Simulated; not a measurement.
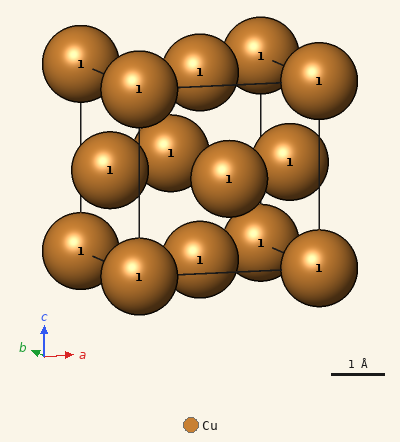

Fig. 1: The input geometry (spheres-only view of the cell 4 times as large as that of the calculation, set on its symmetry axes, seen slightly off an axis; atoms are numbered from 1 in the order of the input). An atom can appear more than once, as a periodic image.

Cu: geometry relaxation

- system: Cu (Fm-3m, 1 atom in the cell)
- method: DFT PBEsol, scalar-relativistic, plane waves, PAW, no spin polarisation

The structure was made by swapping elements on the sites of another compound; it need not be a known phase. It belongs to a series of runs on one base structure; here: Ni -> Cu on all its sites, cell and atoms relaxed. Figures and captions count atoms from 1; the log counts them from 0 in places.

## Log
```
Engine: dft, aarch64-unknown-linux-gnu
Pseudopotentials: kind: paw
Pseudopotential: Cu, paw, valence charge 19, recommended cutoff 420 eV (normal), Cu.paw
Functional definition: PBEsol
  exchange = pbesol_x
  correlation = pbesol_c
Crystal: 1 atoms, lattice volume = 11.772 Å³
Basis set: ecut = 420 eV, 259 PW (Γ), exchange–correlation on 36×36×36 points (8 copies of the dense FFT grid, shifted against one another)
Bands: 14, of which v1, the nominal top of the filled ones, is band 10 counted from 1 (9 counted from 0)
Symmetry: 48 space group operations
Space group: Fm-3m (ITA 225), of the structure as read, at distance tolerance 2.3e-5 Å
k-points: 256 of 8000
Non-local potential: Cu, projectors of the file, l = 0: 3, l = 1: 2, l = 2: 3, l = 3: 1
PAW form: soft (Blöchl's): semilocal exchange-correlation on the pseudo side does not see the compensation charge
PAW frozen core: Cu, regenerated for the run's functional, and the local potential with it (the file was generated under x = pbe(κ = 0.804, μ = 0.2195149727645171), c = pbe(β = 0.06672455060314922))
PAW one-centre angular grid: Cu, 590 points (default); XC on 64 Gauss nodes
Initial density: superposition of atomic densities (neutral atoms: chi_scale 0, normalization atom), corrected by the library's trained network
Initial wavefunctions: pseudopotential atomic-orbital guess
Functional: x = pbesol(κ = 0.804, μ = 0.12345679012345678), c = pbesol(β = 0.046)
SCF iter   1: F=—  HF=-6588.771442 eV  |F-HF|=—  |Δ(HF+E_count)|=         —  Δρ=2.06e-2  dr2=2.59e-2  ethr=1.77e-3  ⟨swp⟩=5.3  Hψ=17833  notcnv=0
preconditioner: auto → none  [metal: Δε(μ)=0.063 eV  Ē_g=16.942 eV  σ=0.100 eV  W_gap=0.33  n_scr=0 (ndim 8)  ℏωp=35.9 eV  f_vac=0.000  D(μ)=0.29/eV (n_scr^D=0)]
SCF iter   2: F=—  HF=-6588.765432 eV  |F-HF|=—  |Δ(HF+E_count)|=   6.01e-3  Δρ=9.02e-4  dr2=3.57e-5  ethr=1.36e-4  ⟨swp⟩=2.8  Hψ=7647  notcnv=0  defer=94
SCF iter   3: F=—  HF=-6588.765419 eV  |F-HF|=—  |Δ(HF+E_count)|=   1.26e-5  Δρ=9.31e-4  dr2=4.16e-5  ethr=1.88e-7  ⟨swp⟩=2.0  Hψ=5961  notcnv=0  defer=94
SCF iter   4: F=—  HF=-6588.765443 eV  |F-HF|=—  |Δ(HF+E_count)|=   2.39e-5  Δρ=6.69e-5  dr2=2.17e-7  ethr=1.88e-7  ⟨swp⟩=1.0  Hψ=3481  notcnv=0  defer=94
iter 5 did not close the SCF: its close was put off for the readings that it lacked (scf_convergence_deferred on its scf_iter line)
SCF iter   5: F=-6588.765443 eV  HF=-6588.765443 eV  |F-HF|=2.30e-10  |Δ(HF+E_count)|=   2.22e-7  Δρ=2.72e-6  dr2=4.45e-10  ethr=1.14e-9  ⟨swp⟩=2.3  Hψ=5287  notcnv=0  defer=94
SCF iter   6: F=-6588.765443 eV  HF=-6588.765443 eV  |F-HF|=1.91e-11  |Δ(HF+E_count)|=  1.82e-11  Δρ=4.09e-7  dr2=6.39e-12  ethr=2.34e-12  ⟨swp⟩=5.3  Hψ=18799  notcnv=0
SCF 1 converged in 6 iterations: F = -6588.765443 eV  dr2 = 6.39e-12
  greatest PAW one-centre occupation: 1.000 electrons in one spin orbital (limit 2), on the Cu atom at site 0 (counted from 0), in its partial waves of l = 0
relax step   1: F+E_penalty+E_count = -6588.76544313 eV  Δ(F+E_penalty+E_count) = +0.000e0 eV  max|allowed force component| = 0.000e0 eV/Å  Δτ_max = 0.0000 Å  P = -6.039 GPa  Ω = 11.772 Å³  (6 SCF iters, accepted)
Crystal: 1 atoms, lattice volume = 11.533 Å³
Basis set: ecut = 420 eV, 229 PW (Γ), exchange–correlation on 36×36×36 points (8 copies of the dense FFT grid, shifted against one another)
Initial density: handed on by an earlier stage of this run
Initial wavefunctions: those handed on with the density
iter 1 solved again at ethr=2.61e-5 eV; its pass at ethr=3.10e-3 eV (dr2=4.97e-3 eV) is discarded
SCF iter   1: F=—  HF=-6588.773532 eV  |F-HF|=—  |Δ(HF+E_count)|=         —  Δρ=8.18e-3  dr2=4.90e-3  ethr=2.61e-5  ⟨swp⟩=1.0  Hψ=22843  notcnv=0
preconditioner: auto → none  [metal: Δε(μ)=0.065 eV  Ē_g=17.240 eV  σ=0.100 eV  W_gap=0.34  n_scr=0 (ndim 8)  ℏωp=36.3 eV  f_vac=0.000  D(μ)=0.28/eV (n_scr^D=0)]
SCF iter   2: F=—  HF=-6588.772517 eV  |F-HF|=—  |Δ(HF+E_count)|=   1.02e-3  Δρ=6.24e-4  dr2=2.76e-5  ethr=2.58e-5  ⟨swp⟩=2.1  Hψ=4901  notcnv=0
SCF iter   3: F=—  HF=-6588.772474 eV  |F-HF|=—  |Δ(HF+E_count)|=   4.26e-5  Δρ=4.32e-4  dr2=1.77e-5  ethr=1.45e-7  ⟨swp⟩=2.0  Hψ=5828  notcnv=0
SCF iter   4: F=—  HF=-6588.772469 eV  |F-HF|=—  |Δ(HF+E_count)|=   5.38e-6  Δρ=5.02e-5  dr2=6.22e-8  ethr=9.31e-8  ⟨swp⟩=2.4  Hψ=5078  notcnv=0
iter 5 did not close the SCF: its close was put off for the readings that it lacked (scf_convergence_deferred on its scf_iter line)
SCF iter   5: F=-6588.772469 eV  HF=-6588.772469 eV  |F-HF|=2.63e-10  |Δ(HF+E_count)|=   2.43e-7  Δρ=1.31e-6  dr2=1.27e-10  ethr=3.27e-10  ⟨swp⟩=2.0  Hψ=6036  notcnv=0
SCF iter   6: F=-6588.772469 eV  HF=-6588.772469 eV  |F-HF|=3.64e-12  |Δ(HF+E_count)|=  2.27e-11  Δρ=1.20e-7  dr2=7.44e-13  ethr=1.00e-12  ⟨swp⟩=4.1  Hψ=15899  notcnv=0
SCF 2 converged in 6 iterations: F = -6588.772469 eV  dr2 = 7.44e-13
relax step   2: F+E_penalty+E_count = -6588.77246925 eV  Δ(F+E_penalty+E_count) = -7.026e-3 eV  max|allowed force component| = 0.000e0 eV/Å  Δτ_max = 0.0000 Å  P = -3.088 GPa  Ω = 11.533 Å³  energy of the carried Pulay correction = +1.656e-4 eV  (6 SCF iters, accepted)
Crystal: 1 atoms, lattice volume = 11.293 Å³
iter 1 solved again at ethr=2.66e-5 eV; its pass at ethr=3.10e-3 eV (dr2=5.05e-3 eV) is discarded
SCF iter   1: F=—  HF=-6588.775890 eV  |F-HF|=—  |Δ(HF+E_count)|=         —  Δρ=8.34e-3  dr2=4.98e-3  ethr=2.66e-5  ⟨swp⟩=1.0  Hψ=22773  notcnv=0
preconditioner: auto → none  [metal: Δε(μ)=0.048 eV  Ē_g=17.495 eV  σ=0.100 eV  W_gap=0.25  n_scr=0 (ndim 8)  ℏωp=36.6 eV  f_vac=0.000  D(μ)=0.27/eV (n_scr^D=0)]
SCF iter   2: F=—  HF=-6588.774847 eV  |F-HF|=—  |Δ(HF+E_count)|=   1.04e-3  Δρ=6.43e-4  dr2=2.69e-5  ethr=2.62e-5  ⟨swp⟩=2.2  Hψ=4919  notcnv=0
SCF iter   3: F=—  HF=-6588.774801 eV  |F-HF|=—  |Δ(HF+E_count)|=   4.60e-5  Δρ=4.36e-4  dr2=1.77e-5  ethr=1.42e-7  ⟨swp⟩=2.0  Hψ=5835  notcnv=0
SCF iter   4: F=—  HF=-6588.774796 eV  |F-HF|=—  |Δ(HF+E_count)|=   5.33e-6  Δρ=5.38e-5  dr2=7.14e-8  ethr=9.31e-8  ⟨swp⟩=2.5  Hψ=4926  notcnv=0
iter 5 did not close the SCF: its close was put off for the readings that it lacked (scf_convergence_deferred on its scf_iter line)
SCF iter   5: F=-6588.774796 eV  HF=-6588.774796 eV  |F-HF|=7.64e-11  |Δ(HF+E_count)|=   3.03e-7  Δρ=1.19e-6  dr2=8.75e-11  ethr=3.76e-10  ⟨swp⟩=2.0  Hψ=6038  notcnv=0
SCF iter   6: F=-6588.774796 eV  HF=-6588.774796 eV  |F-HF|=0.00e0  |Δ(HF+E_count)|=  7.46e-11  Δρ=1.36e-7  dr2=1.33e-12  ethr=1.00e-12  ⟨swp⟩=4.0  Hψ=15771  notcnv=0
SCF 3 converged in 6 iterations: F = -6588.774796 eV  dr2 = 1.33e-12
relax step   3: F+E_penalty+E_count = -6588.77479643 eV  Δ(F+E_penalty+E_count) = -2.327e-3 eV  max|allowed force component| = 0.000e0 eV/Å  Δτ_max = 0.0000 Å  P = +0.280 GPa  Ω = 11.293 Å³  energy of the carried Pulay correction = +3.353e-4 eV  (6 SCF iters, accepted)
Crystal: 1 atoms, lattice volume = 11.312 Å³
iter 1 solved again at ethr=1.69e-7 eV; its pass at ethr=3.10e-3 eV (dr2=3.20e-5 eV) is discarded
SCF iter   1: F=—  HF=-6588.774807 eV  |F-HF|=—  |Δ(HF+E_count)|=         —  Δρ=6.54e-4  dr2=3.08e-5  ethr=1.69e-7  ⟨swp⟩=1.7  Hψ=20974  notcnv=0
preconditioner: auto → none  [metal: Δε(μ)=0.066 eV  Ē_g=17.527 eV  σ=0.100 eV  W_gap=0.34  n_scr=0 (ndim 8)  ℏωp=36.6 eV  f_vac=0.000  D(μ)=0.27/eV (n_scr^D=0)]
SCF iter   2: F=—  HF=-6588.774800 eV  |F-HF|=—  |Δ(HF+E_count)|=   6.99e-6  Δρ=5.12e-5  dr2=1.60e-7  ethr=1.62e-7  ⟨swp⟩=2.2  Hψ=4915  notcnv=0
SCF iter   3: F=—  HF=-6588.774800 eV  |F-HF|=—  |Δ(HF+E_count)|=   2.66e-7  Δρ=3.44e-5  dr2=1.11e-7  ethr=8.42e-10  ⟨swp⟩=2.0  Hψ=5900  notcnv=0
iter 4 did not close the SCF: its close was put off for the readings that it lacked (scf_convergence_deferred on its scf_iter line)
SCF iter   4: F=-6588.774800 eV  HF=-6588.774800 eV  |F-HF|=1.54e-9  |Δ(HF+E_count)|=   2.85e-8  Δρ=4.61e-6  dr2=5.09e-10  ethr=5.82e-10  ⟨swp⟩=2.5  Hψ=4931  notcnv=0
iter 5 did not close the SCF: its close was put off for the readings that it lacked (scf_convergence_deferred on its scf_iter line)
SCF iter   5: F=-6588.774800 eV  HF=-6588.774800 eV  |F-HF|=1.00e-11  |Δ(HF+E_count)|=   2.19e-9  Δρ=2.43e-7  dr2=4.48e-12  ethr=2.68e-12  ⟨swp⟩=2.0  Hψ=6040  notcnv=0
SCF iter   6: F=-6588.774800 eV  HF=-6588.774800 eV  |F-HF|=9.09e-13  |Δ(HF+E_count)|=  9.09e-13  Δρ=1.41e-8  dr2=1.17e-14  ethr=1.00e-12  ⟨swp⟩=3.9  Hψ=13927  notcnv=0
SCF 4 converged in 6 iterations: F = -6588.774800 eV  dr2 = 1.17e-14
relax step   4: F+E_penalty+E_count = -6588.77479962 eV  Δ(F+E_penalty+E_count) = -3.184e-6 eV  max|allowed force component| = 0.000e0 eV/Å  Δτ_max = 0.0000 Å  P = +0.003 GPa  Ω = 11.312 Å³  energy of the carried Pulay correction = +3.220e-4 eV  (6 SCF iters, accepted)
Initial wavefunctions: pseudopotential atomic-orbital guess (no wavefunctions were taken with the density)
iter 1 solved again at ethr=8.70e-10 eV; its pass at ethr=3.10e-3 eV (dr2=1.65e-7 eV) is discarded
SCF iter   1: F=—  HF=-6588.774424 eV  |F-HF|=—  |Δ(HF+E_count)|=         —  Δρ=1.04e-4  dr2=1.63e-7  ethr=8.70e-10  ⟨swp⟩=3.6  Hψ=29431  notcnv=0
preconditioner: auto → none  [metal: Δε(μ)=0.066 eV  Ē_g=17.523 eV  σ=0.100 eV  W_gap=0.34  n_scr=0 (ndim 8)  ℏωp=36.6 eV  f_vac=0.000  D(μ)=0.27/eV (n_scr^D=0)]
SCF iter   2: F=—  HF=-6588.774423 eV  |F-HF|=—  |Δ(HF+E_count)|=   5.40e-7  Δρ=6.49e-5  dr2=1.96e-7  ethr=8.56e-10  ⟨swp⟩=2.0  Hψ=5891  notcnv=0
SCF iter   3: F=—  HF=-6588.774423 eV  |F-HF|=—  |Δ(HF+E_count)|=   3.91e-8  Δρ=2.34e-5  dr2=2.29e-8  ethr=8.56e-10  ⟨swp⟩=1.9  Hψ=4265  notcnv=0
SCF iter   4: F=—  HF=-6588.774423 eV  |F-HF|=—  |Δ(HF+E_count)|=   7.42e-9  Δρ=2.55e-6  dr2=1.51e-10  ethr=1.21e-10  ⟨swp⟩=2.1  Hψ=5020  notcnv=0
iter 5 did not close the SCF: its close was put off for the readings that it lacked (scf_convergence_deferred on its scf_iter line)
SCF iter   5: F=-6588.774423 eV  HF=-6588.774423 eV  |F-HF|=9.09e-13  |Δ(HF+E_count)|=  1.33e-10  Δρ=3.58e-8  dr2=2.58e-14  ethr=1.00e-12  ⟨swp⟩=2.4  Hψ=6090  notcnv=0
SCF iter   6: F=-6588.774423 eV  HF=-6588.774423 eV  |F-HF|=1.82e-12  |Δ(HF+E_count)|=  9.09e-13  Δρ=6.14e-9  dr2=7.96e-16  ethr=1.00e-12  ⟨swp⟩=3.0  Hψ=11916  notcnv=0
SCF 5 converged in 6 iterations: F = -6588.774423 eV  dr2 = 7.96e-16
relax step   5: F+E_penalty+E_count = -6588.77442329 eV  Δ(F+E_penalty+E_count) = +3.763e-4 eV  max|allowed force component| = 0.000e0 eV/Å  Δτ_max = 0.0000 Å  P = +0.040 GPa  Ω = 11.312 Å³  stress off target by 3.99e-2 GPa  SCF on the basis re-selected at this cell (its energy is not comparable with the rows above)  (6 SCF iters)
```

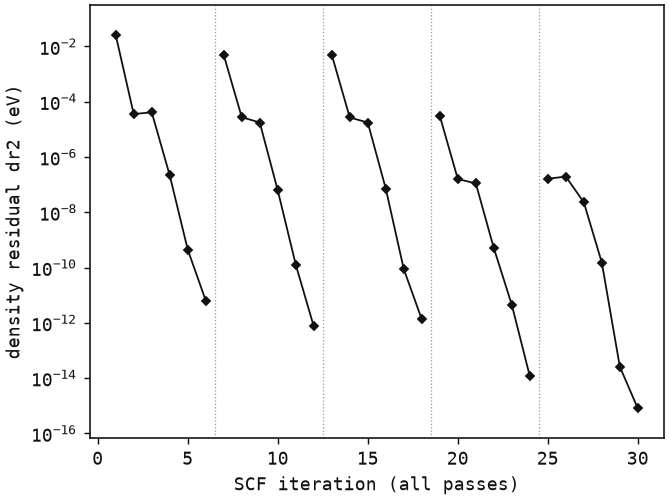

Fig. 2: Convergence of the self-consistent field: density residual dr2 against the SCF iteration. The dotted lines part the SCF passes of the relaxation: geometry steps, rejected trials and re-solves on a re-selected basis. The 5 passes take 6 iterations each, 30 in all.

```
basis re-selected at this cell: Δ(F+E_penalty+E_count) = +3.763e-4 eV, ΔP = +0.037 GPa vs the last step (what re-selecting the basis moved, of the pressure what is left beyond the Pulay correction that the steps carried, after the strain that the cell walked since its last selection, with what the two solves' SCF thresholds leave and, on support functions, any second-order correction that the steps lacked; it is no measure of the basis error at this ecutwfc). This SCF's stress stands 3.99e-2 GPa from its target on what of the cell is left free (relax.cell.stress_tol is 1.00e-1 GPa) and its largest allowed force component is 0.00e0 eV/Å (relax.f_tol is 1.00e-2 eV/Å): within both
SCF converged after 6 iterations
Free energy (F): -6588.774423 eV
Harris-Foulkes:  -6588.774423 eV  (|F-HF|=1.82e-12)
Internal energy: -6588.773091 eV  (E = F + TS)
E sigma→0 (E₀):  -6588.773757 eV
Entropy (-TS):   -0.001332 eV (-1.332 meV/atom)
Fermi energy:    17.503653 eV
--- Per-component energies (eV) ---
  E_band       = -345.457741
  E_kinetic    = 300.650716
  E_local      = -3969.733948  (includes V_loc(G=0)·N_el)
  E_nonlocal   = 391.069411
  E_hartree    = 1748.444616
  E_xc         = -89.406065
  E_vxc        = -115.895666  (∫ρ·V_xc dr)
  E_paw        = -1625.804805  (= ΣΔE_a)
  E_vpaw       = -448.437702  (= ΣTr[D̂ρ^β])
  E_aug_tail   = 0.000217  (compensation charges beyond the density's cutoff)
  E_ewald      = -3344.199435
  E_core_change = 0.206202  (= ΣΔE_core)
  E_smearing   = -0.001332  (= −TS)
  E_closure    = 0.000000  (closes the sum)
  Σ components = -6588.774423   (vs F -6588.774423, Δ=0.00e0)
--- Forces (eV/Å), atoms counted from 1 ---
  atom   1  Cu    -0.00000000     0.00000000     0.00000000
  max |Σ_I F_I| component: 3.29e-32 eV/Å
--- Stress (GPa, compression-positive) ---
        0.039877       0.000000       0.000000
        0.000000       0.039877      -0.000000
        0.000000      -0.000000       0.039877
  P = ⅓ Tr σ = 0.0399 GPa (0.399 kbar)
--- Band table (eV; the first three rows and the last of 256) ---
  k-point 0: bands = ["-94.8272", "-52.2785", "-52.2785", "-52.2785", "7.7483", "14.3934", "14.3934", "14.3934", "15.2956", "15.2956", "40.4650", "43.2854", "43.2854", "43.2854"]
  k-point 1: bands = ["-94.8267", "-52.2816", "-52.2789", "-52.2789", "7.8425", "14.3720", "14.4124", "14.4124", "15.2879", "15.2879", "39.9934", "42.0124", "42.9749", "42.9749"]
  k-point 2: bands = ["-94.8255", "-52.2908", "-52.2803", "-52.2803", "8.1226", "14.3124", "14.4631", "14.4631", "15.2705", "15.2705", "38.0092", "41.2866", "42.3762", "42.3762"]
  k-point 255: bands = ["-94.8044", "-52.3643", "-52.3643", "-52.3283", "13.1727", "13.8284", "13.8284", "15.2452", "16.0641", "23.8483", "23.8483", "26.0331", "26.6447", "46.2985"]
--- Relaxed structure (4 steps of the walk, 4 accepted, 1 SCFs on fresh bases) ---
  F+E_penalty+E_count = -6588.77442329 eV   max|allowed force component| = 0.000e0 eV/Å   (the final SCF, on the basis selected at the relaxed cell)
  cell:  # Å, volume = 11.3117 Å³
    - [-2.0222257896805482e-34, 1.7816939963183869, 1.7816939963183869]
    - [1.7816939963183869, 1.412511033015419e-42, 1.7816939963183869]
    - [1.7816939963183869, 1.7816939963183869, 6.528445417147475e-35]
  atoms:
    - { symbol: Cu, position: [0.0, 0.0, 0.0] }
```

## Trajectory as extended XYZ (Å, eV, eV/Å), 5 frames, from step=1 to step=5
```
1
Lattice="0.0000 1.8056 1.8056 1.8056 0.0000 1.8056 1.8056 1.8056 0.0000" Properties=species:S:1:pos:R:3:forces:R:3 step=1 energy=-6588.76544 pressure_GPa=-6.04
Cu    0.0000    0.0000    0.0000    0.0000   0.0000   0.0000
1
Lattice="0.0000 1.7932 1.7932 1.7932 0.0000 1.7932 1.7932 1.7932 0.0000" Properties=species:S:1:pos:R:3:forces:R:3 step=2 energy=-6588.77247 pressure_GPa=-3.09
Cu    0.0000    0.0000    0.0000    0.0000   0.0000   0.0000
1
Lattice="0.0000 1.7807 1.7807 1.7807 0.0000 1.7807 1.7807 1.7807 0.0000" Properties=species:S:1:pos:R:3:forces:R:3 step=3 energy=-6588.77480 pressure_GPa=0.28
Cu    0.0000    0.0000    0.0000    0.0000   0.0000   0.0000
1
Lattice="0.0000 1.7817 1.7817 1.7817 0.0000 1.7817 1.7817 1.7817 0.0000" Properties=species:S:1:pos:R:3:forces:R:3 step=4 energy=-6588.77480 pressure_GPa=0.00
Cu    0.0000    0.0000    0.0000    0.0000   0.0000   0.0000
1
Lattice="0.0000 1.7817 1.7817 1.7817 0.0000 1.7817 1.7817 1.7817 0.0000" Properties=species:S:1:pos:R:3:forces:R:3 step=5 energy=-6588.77442 pressure_GPa=0.04
Cu    0.0000    0.0000    0.0000    0.0000   0.0000   0.0000
```

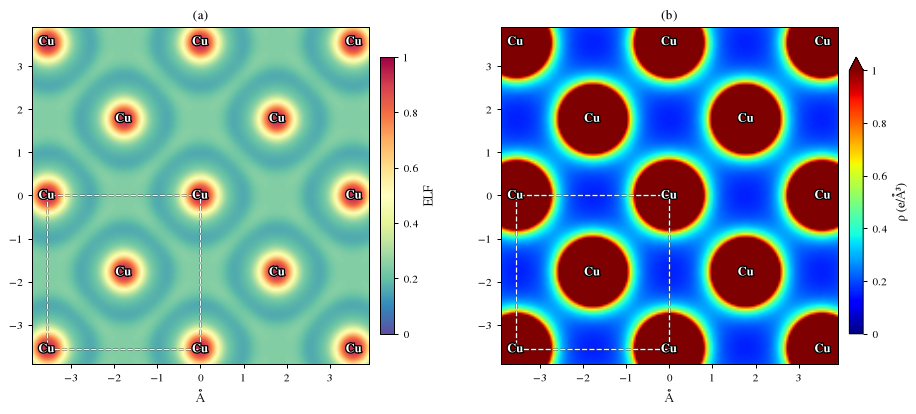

Fig. 3: (a) electron localisation function; (b) valence pseudo-density on the (010) plane of the conventional cell. The section cuts through Cu sites. Cu–Cu (2.52 Å): ρ is about 0.29 e/Å³ halfway; the ELF is about 0.20 at the midpoint; no shared electron pair. Away from the nuclei the density in this plane falls to 0.16 e/Å³ at its lowest. The strong features right at Cu lie inside the PAW spheres (semicore, d or f shells) and say nothing about bonding. The fields are those of the smooth PAW valence density.

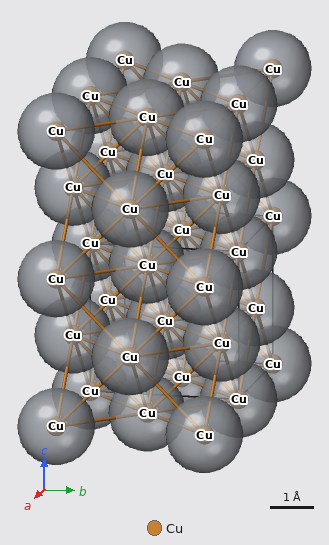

Fig. 4: Isosurface of the valence pseudo-density at 0.6 e/Å³ (grey), seen slightly off an axis. Sticks mark near contacts. The outline is the cell set on symmetry axes. At this value the density breaks into separate islands; it holds about 85 % of the electrons treated as valence (semicore included). It is pinched off along the Cu–Cu (2.52 Å) contacts. On the grid the lowest density along these lines, outside the cores, is 0.29 e/Å³ (Cu–Cu, 2.52 Å).

This output came from the following input.

## Input
```yaml
crystal:
  lattice:
    - [0.0, 1.8055599342, 1.8055599342]
    - [1.8055599342, 0.0, 1.8055599342]
    - [1.8055599342, 1.8055599342, 0.0]
  atoms:
    - { symbol: Cu, position: [0.0, 0.0, 0.0] }
basis:
  ecutwfc: 420
kpoints:
  mp_grid: { grid: [20, 20, 20] }
hamiltonian:
  xc: pbesol
scf:
  occupations: { method: gaussian, width: 0.1 }
output:
  forces: true
  stress: true
  eigenvalues: true
  write_density: true
  write_potential: true
  elf: true
  volumetric_format: npy
relax:
  adjacent_minimum: "off"
  f_tol: 0.01
  max_steps: 60
  cell: { stress_tol: 0.1 }
```

Launch command:
```bash
dft run input.yaml --threads 1 --pin off --max-ram 2560MiB --backend cpu --events-out ev --progress --plain --runs-dir out
```

## Key numbers

- outcome: converged
- space group (tolerance 0.01 Å): Fm-3m (225)
- electrons treated: 19
- free energy: −6588.7744 eV
- Fermi energy: 17.504 eV
- gap on the k-point mesh: none (metallic)
- pressure: 0.04 GPa
- final volume: 11.31 Å³
- largest force (length of the vector) at the end: under 0.001 eV/Å
- final cell: a = 2.520 Å, b = 2.520 Å, c = 2.520 Å, α = 60.00°, β = 60.00°, γ = 60.00°
- hardware: 1 thread of Arm Neoverse V1, 24 GiB of memory available, shared host
- wall time: 17 s
- peak memory: 0.33 GiB
